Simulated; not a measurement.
Single-point calculation, with input and output: GeSe

System: GeSe (R3m, 6 atoms in the cell).
Method: DFT PBE+D3(BJ), scalar-relativistic, plane waves, PAW, PAW set soft_1, no spin polarisation.

The structure derives from a Materials Project entry.

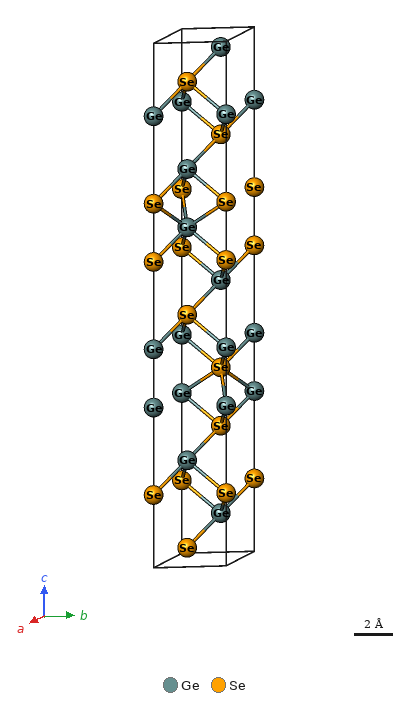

*The structure as given in the input (ball-and-stick view of the cell 3 times as large as that of the calculation, set on its symmetry axes, seen slightly off an axis). An atom can appear more than once, as a periodic image.*

**Input file**
```yaml
crystal:
  lattice:
    - [2.7925484029, -2.7925484029, 0.0]
    - [2.7925484029, 0.0, -2.7925484029]
    - [7.446795741, 4.6542473381, 4.6542473381]
  atoms:
    - { symbol: Ge, position: [0.69445, -0.30555, 0.91665] }
    - { symbol: Ge, position: [0.1388944444, 0.1388944444, 0.5833166667] }
    - { symbol: Ge, position: [0.5833388889, 0.5833388889, 0.2499833333] }
    - { symbol: Se, position: [0.4166722222, 0.4166722222, 0.7499833333] }
    - { symbol: Se, position: [0.8611166667, -0.1388833333, 0.41665] }
    - { symbol: Se, position: [0.3055611111, 0.3055611111, 0.0833166667] }
basis:
  ecutwfc: 420
kpoints:
  mp_grid: { grid: [10, 10, 4] }
hamiltonian:
  xc: pbe
  pseudopotentials: { kind: paw, paw: { folder: soft_1 } }
  dispersion: d3bj
scf:
  occupations: { method: gaussian, width: 0.03 }
output:
  forces: true
  stress: true
  eigenvalues: true
```

Run on 2 threads of Arm Neoverse N1, 98 GiB of memory available, shared host.

Launch command:
```bash
dft run input.yaml --threads 2 --pin off --max-ram 4096MiB --backend cpu --events-out ev --progress --plain --runs-dir out
```

**Output**
```
Warning: crystal.symmetry: narrowed to the stabiliser of the k-point mesh — unitary ops 6 → 2; excluded 4 operations that carry a point of the 10×10×4 mesh (shift [0, 0, 0]) off the mesh (the run samples exactly the mesh kpoints.mp_grid names, as under crystal.symmetry.detect: false, and its converged state has the mesh's symmetry, not the crystal's; ε∞, the Born charges and the force constants of a linear response (`dielectric:` by the response, `phonons.method: dfpt`) are averaged over those of the crystal's operations that the state keeps within a tolerance, where `mesh_tensors`, `unaveraged_element` or `gamma_mean_max_change_ev_ang2` stands beside them; a row that `dielectric.field_direction` solves alone is averaged likewise, with nothing beside; a Γ-centred mesh of equal divisions is mapped onto itself by every operation and keeps the whole group, as does a half-shifted one under kpoints.further_shifts: images)
Engine: dft, aarch64-unknown-linux-gnu
Pseudopotentials: kind: paw
Pseudopotential: Ge, paw, valence charge 14, recommended cutoff 420 eV (normal), [file]
Pseudopotential: Se, paw, valence charge 16, recommended cutoff 420 eV (normal), [file]
Functional definition: PBE
  parameter kappa = 0.804
  parameter beta = 0.06672455060314922
  exchange = pbe_x(kappa = kappa, mu = beta*pi^2/3)
  correlation = pbe_c(beta = beta)
Crystal: 6 atoms, lattice volume = 130.663 Å³
Basis set: ecut = 420 eV, 2559 PW (Γ), exchange–correlation on 54×54×144 points (8 copies of the dense FFT grid, shifted against one another)
Bands: 54, of which v1, the nominal top of the filled ones, is band 45 counted from 1 (44 counted from 0)
Symmetry: 2 space group operations
k-points: 117 of 400 (time reversal used)
Non-local potential: Ge, projectors of the file, l = 0: 2, l = 1: 2, l = 2: 3, l = 3: 1
Non-local potential: Se, projectors of the file, l = 0: 2, l = 1: 2, l = 2: 3, l = 3: 1
PAW form: soft (Blöchl's): semilocal exchange-correlation on the pseudo side does not see the compensation charge
PAW one-centre angular grid: Ge, 590 points (default); XC on 64 Gauss nodes
PAW one-centre angular grid: Se, 590 points (default); XC on 64 Gauss nodes
Initial density: superposition of atomic densities (chi_scale 0.1, normalization cell, long waves kept (reshape's long-wave potential 0.00 eV rms))
Initial wavefunctions: pseudopotential atomic-orbital guess
Functional: x = pbe(κ = 0.804, μ = 0.2195149727645171), c = pbe(β = 0.06672455060314922)
SCF iter   1: F=—  HF=-29295.479100 eV  |F-HF|=—  |Δ(HF+E_count)|=         —  Δρ=2.95e-2  dr2=1.31e0  ethr=3.10e-3  ⟨swp⟩=6.2  Hψ=20642  notcnv=0
preconditioner: auto → Resta (q_TF=auto, 2.564 Å⁻¹)  ε∞=4.8  [insulator: Δε(μ)=0.232 eV  Ē_g=9.151 eV  σ=0.030 eV  W_gap=1.00  n_scr=42 (ndim 8)  ℏωp=17.8 eV  f_vac=0.002  D(μ)=0.00/eV (n_scr^D=0)  ε∞_Penn≈4.8]
SCF iter   2: F=—  HF=-29295.153051 eV  |F-HF|=—  |Δ(HF+E_count)|=   3.26e-1  Δρ=1.51e-2  dr2=3.59e-1  ethr=1.45e-3  ⟨swp⟩=3.0  Hψ=11541  notcnv=0  defer=393
SCF iter   3: F=—  HF=-29295.051140 eV  |F-HF|=—  |Δ(HF+E_count)|=   1.02e-1  Δρ=3.64e-3  dr2=2.30e-2  ethr=3.99e-4  ⟨swp⟩=3.7  Hψ=12002  notcnv=0  defer=393
SCF iter   4: F=—  HF=-29295.040806 eV  |F-HF|=—  |Δ(HF+E_count)|=   1.03e-2  Δρ=1.46e-3  dr2=3.62e-3  ethr=2.56e-5  ⟨swp⟩=2.0  Hψ=10095  notcnv=0  defer=276
automatic band count: iteration 4 solves 53 bands in place of 54: the levels show a gap, and the empty bands left out lie too high to hold charge; the band table lists the bands solved (type scf.n_extra_bands for more)
SCF iter   5: F=—  HF=-29295.042492 eV  |F-HF|=—  |Δ(HF+E_count)|=   1.69e-3  Δρ=3.47e-4  dr2=2.41e-4  ethr=4.02e-6  ⟨swp⟩=2.0  Hψ=11786  notcnv=0  defer=276
SCF iter   6: F=—  HF=-29295.042419 eV  |F-HF|=—  |Δ(HF+E_count)|=   7.35e-5  Δρ=1.78e-4  dr2=4.72e-5  ethr=2.68e-7  ⟨swp⟩=2.0  Hψ=11190  notcnv=0  defer=276
SCF iter   7: F=—  HF=-29295.042485 eV  |F-HF|=—  |Δ(HF+E_count)|=   6.62e-5  Δρ=4.01e-5  dr2=4.20e-6  ethr=5.25e-8  ⟨swp⟩=3.0  Hψ=11482  notcnv=0  defer=276
SCF iter   8: F=—  HF=-29295.042489 eV  |F-HF|=—  |Δ(HF+E_count)|=   4.30e-6  Δρ=1.30e-5  dr2=2.23e-7  ethr=4.67e-9  ⟨swp⟩=2.0  Hψ=11171  notcnv=0  defer=276
SCF iter   9: F=-29295.042490 eV  HF=-29295.042490 eV  |F-HF|=2.36e-8  |Δ(HF+E_count)|=   3.99e-7  Δρ=3.63e-6  dr2=2.82e-8  ethr=1.11e-10  ⟨swp⟩=8.2  Hψ=27409  notcnv=0
SCF 1 converged in 9 iterations: F = -29295.042490 eV  dr2 = 2.82e-8
  greatest PAW one-centre occupation: 1.000 electrons in one spin orbital (limit 2), on the Se atom at site 3 (counted from 0), in its partial waves of l = 2
SCF converged after 9 iterations
Free energy (F): -29295.042490 eV
Harris-Foulkes:  -29295.042490 eV  (|F-HF|=2.36e-8)
Internal energy: -29295.042489 eV  (E = F + TS)
E sigma→0 (E₀):  -29295.042489 eV
Entropy (-TS):   -0.000000 eV (-0.000 meV/atom)
Fermi energy:    9.814311 eV
--- Per-component energies (eV) ---
  E_band       = -1512.686577
  E_kinetic    = 606.969694
  E_local      = -13627.066830  (includes V_loc(G=0)·N_el)
  E_nonlocal   = -427.409134
  E_hartree    = 6901.409721
  E_xc         = -473.540742
  E_vxc        = -469.583973  (∫ρ·V_xc dr)
  E_paw        = -12407.439178  (= ΣΔE_a)
  E_vpaw       = -1398.417050  (= ΣTr[D̂ρ^β])
  E_aug_tail   = -0.000967  (compensation charges beyond the density's cutoff)
  E_ewald      = -9865.856035
  E_disp       = -2.109018  (pairwise vdW)
  E_smearing   = -0.000000  (= −TS)
  E_closure    = -0.000000  (closes the sum)
  Σ components = -29295.042490   (vs F -29295.042490, Δ=0.00e0)
--- Forces (eV/Å), atoms counted from 1 ---
  atom   1  Ge    -0.17442274    -0.17328074    -0.17328074
  atom   2  Ge    -0.08425361    -0.08625001    -0.08625001
  atom   3  Ge     0.21009772     0.20940210     0.20940210
  atom   4  Se    -0.36448329    -0.36388526    -0.36388526
  atom   5  Se     0.03544819     0.03815182     0.03815182
  atom   6  Se     0.37761021     0.37585861     0.37585861
  max |Σ_I F_I| component: 3.53e-6 eV/Å
--- Stress (GPa, compression-positive) ---
        1.499290       1.579416       1.579416
        1.579416       1.488028       1.575322
        1.579416       1.575322       1.488028
  P = ⅓ Tr σ = 1.4918 GPa (14.918 kbar)
--- Band table (eV; the first three rows and the last of 117) ---
  k-point 0: bands = ["-38.4112", "-38.4112", "-38.4030", "-38.4029", "-38.3990", "-38.3823", "-38.3823", "-38.3769", "-38.3769", "-38.3758", "-38.3748", "-38.3747", "-38.3650", "-38.3649", "-38.3583", "-15.5433", "-15.5433", "-15.5287", "-15.5287", "-15.5280", "-15.4215", "-15.4215", "-15.4201", "-15.4148", "-15.4147", "-15.3956", "-15.3955", "-15.3929", "-15.3892", "-15.3892", "-5.4153", "-4.3784", "-4.3110", "1.0682", "1.1991", "4.0986", "6.9819", "6.9821", "7.4930", "7.4930", "7.6366", "7.7641", "7.7643", "8.4211", "8.8121", "10.8209", "10.8209", "11.0677", "11.5084", "11.6674", "11.6674", "12.8257", "12.8257"]
  k-point 1: bands = ["-38.4112", "-38.4112", "-38.4030", "-38.4029", "-38.3990", "-38.3823", "-38.3823", "-38.3769", "-38.3769", "-38.3758", "-38.3748", "-38.3747", "-38.3650", "-38.3649", "-38.3583", "-15.5433", "-15.5433", "-15.5287", "-15.5287", "-15.5280", "-15.4215", "-15.4215", "-15.4201", "-15.4148", "-15.4147", "-15.3956", "-15.3955", "-15.3929", "-15.3892", "-15.3892", "-5.3452", "-4.7613", "-3.9485", "0.3761", "2.0968", "3.8210", "6.9777", "6.9779", "7.4643", "7.4644", "7.5773", "7.8134", "7.8136", "8.2593", "9.2009", "10.4860", "10.7363", "10.7364", "11.6631", "11.6631", "12.1529", "12.9877", "12.9877"]
  k-point 2: bands = ["-38.4112", "-38.4112", "-38.4030", "-38.4029", "-38.3990", "-38.3823", "-38.3823", "-38.3769", "-38.3769", "-38.3758", "-38.3748", "-38.3747", "-38.3650", "-38.3649", "-38.3583", "-15.5433", "-15.5433", "-15.5287", "-15.5287", "-15.5280", "-15.4215", "-15.4215", "-15.4201", "-15.4148", "-15.4147", "-15.3956", "-15.3955", "-15.3929", "-15.3892", "-15.3892", "-5.1992", "-5.0307", "-3.7720", "0.0749", "2.9375", "3.2053", "6.9735", "6.9737", "7.4424", "7.4424", "7.5189", "7.8565", "7.8567", "8.1960", "9.7429", "9.8858", "10.6572", "10.6573", "11.6632", "11.6632", "12.6872", "13.1456", "13.1456"]
  k-point 116: bands = ["-38.4112", "-38.4109", "-38.4031", "-38.4031", "-38.3988", "-38.3823", "-38.3820", "-38.3770", "-38.3769", "-38.3757", "-38.3747", "-38.3744", "-38.3650", "-38.3650", "-38.3581", "-15.5451", "-15.5368", "-15.5340", "-15.5297", "-15.5245", "-15.4276", "-15.4212", "-15.4184", "-15.4140", "-15.4097", "-15.4013", "-15.3948", "-15.3918", "-15.3876", "-15.3846", "-4.0433", "-3.6697", "-3.2979", "0.3488", "0.4507", "2.2976", "3.4132", "4.6829", "5.7026", "5.8202", "6.0657", "6.6398", "7.6003", "7.7127", "8.3411", "10.2604", "10.3224", "10.9722", "12.9075", "13.7060", "13.9768", "14.1418", "14.4826"]
```

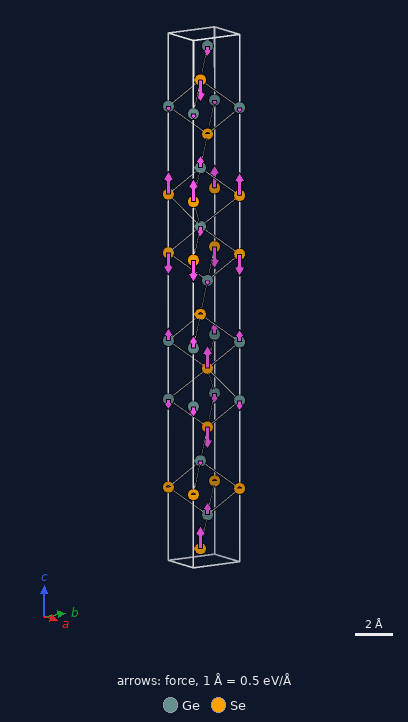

*Forces on the atoms as pink arrows (ball-and-stick view of the cell 3 times as large as that of the calculation, set on its symmetry axes, seen slightly off an axis).*

The largest act on Se6 (0.65 eV/Å); Se4 (0.63 eV/Å); Ge3 (0.36 eV/Å); Ge1 (0.30 eV/Å). Atoms are counted from 1 in the order of the input and aren't labelled in the picture. The geometry is not a stationary point of this energy.

**Summary**

```json
{"quantity": "outcome", "value": "converged"}
{"quantity": "space group (tolerance 0.01 Å)", "value": "R3m (160)"}
{"quantity": "electrons treated", "value": "90"}
{"quantity": "free energy", "value": "−29295.0425 eV"}
{"quantity": "Fermi energy", "value": "9.814 eV"}
{"quantity": "gap on the k-point mesh", "value": "0.14 eV"}
{"quantity": "pressure", "value": "1.49 GPa"}
{"quantity": "largest force (length of the vector)", "value": "0.652 eV/Å"}
{"quantity": "wall time", "value": "78 s (CPU time 2.6 min)"}
{"quantity": "peak memory", "value": "0.78 GiB"}
```

**Remarks**

Warnings of the run: the k-point mesh lowers the symmetry that the run can use.
